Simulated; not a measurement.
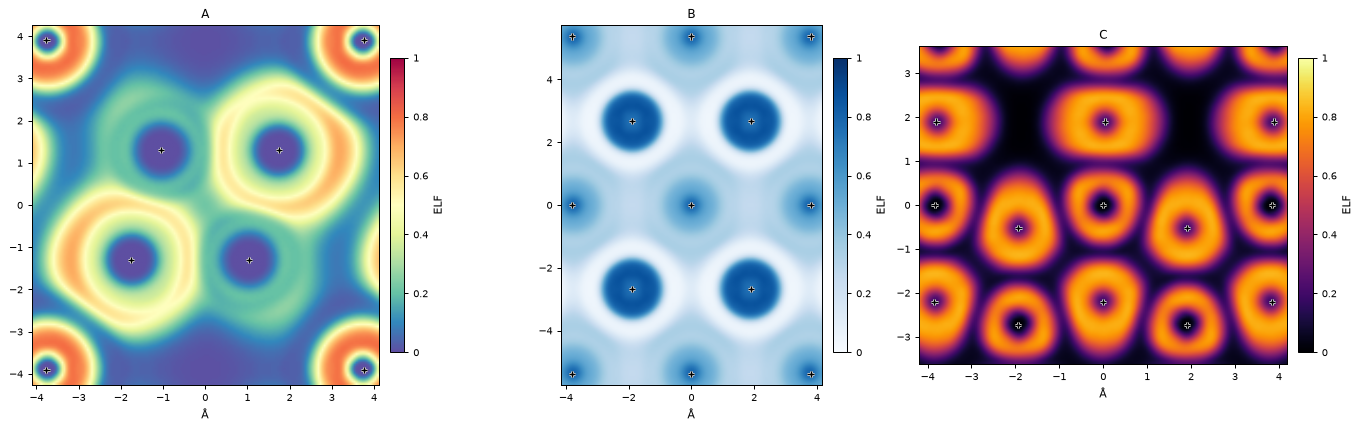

The electron localisation function of 3 systems, each on a plane through atoms (crosses mark nuclei in the plane).

Method: Kohn-Sham DFT of a periodic cell, PBE, built-in PAW.

System 1: CaHg, the (11̄0) plane of the conventional cell. Space group Pm-3m; a cell that goes back to a database of computed crystals (as listed there, or changed since), not necessarily the ambient phase.

```yaml
crystal:
  lattice:
    - [3.79925, 0.00000, 0.00000]
    - [0.00000, 3.79925, 0.00000]
    - [0.00000, 0.00000, 3.79925]
  atoms:
    - { symbol: Hg, position: [0.50000, 0.50000, 0.50000] }
    - { symbol: Ca, position: [0.00000, 0.00000, 0.00000] }
```

System 2: EuZn2Sb2, the (110) plane of the conventional cell. Space group P-3m1; a cell that goes back to a database of computed crystals (as listed there, or changed since), not necessarily the ambient phase; no Hubbard U on the f states and no spin–orbit coupling; spin-polarised.

System 3: Ta2O5, the (010) plane of the conventional cell. Space group P2/m; a cell that goes back to a database of computed crystals (as listed there, or changed since), not necessarily the ambient phase; computed pressure about 4 GPa in this cell.

```
Ta O
1.0
     3.84141    0.00000    0.00000
     0.00000    3.86272    0.00000
    -1.81894    0.00000    6.52896
Ta O
2 5
Cartesian
  0.9667 0.0000 1.3625
  1.0558 0.0000 5.1664
  1.0112 0.0000 3.2645
  2.8771 0.0000 0.8447
  -0.8547 0.0000 5.6842
  0.9311 1.9314 1.3167
  1.0914 1.9314 5.2123
```

Question: Which map belongs to which system?

Answer: Panel A is system 2, EuZn2Sb2: the plane holds Eu, Sb and Zn. Zn–Sb (2.70 Å): the ELF reaches about 0.60 near the midpoint. Panel B is system 1, CaHg: the plane holds Hg and Ca. Ca–Hg (3.29 Å): the ELF is about 0.25 at the midpoint: no shared electron pair shows on this line. Panel C is system 3, Ta2O5: the plane holds Ta and O. Ta–O (1.90 Å): the ELF peaks at about 0.80 in the valence shell of O, 0.5 Å from its nucleus, and drops to about 0.25 between the two atoms: no shared electron pair shows on this line.

Wall time of the runs: PBE cell relaxation (2 atoms), 2.9 s on 2 threads; PBE single point (2 runs, 5 to 7 atoms), 8.7 to 16 s each on 2 to 4 threads. They ran on Arm Neoverse V1 or Arm Neoverse V2. Launch command of the longest: `dft run input.yaml --threads 2 --pin off --max-ram 5632MiB --backend cpu --events-out ev --progress --plain --runs-dir out`. Each time covers all that its run computed. The hosts were shared, so the times are rough. The program was a development build.
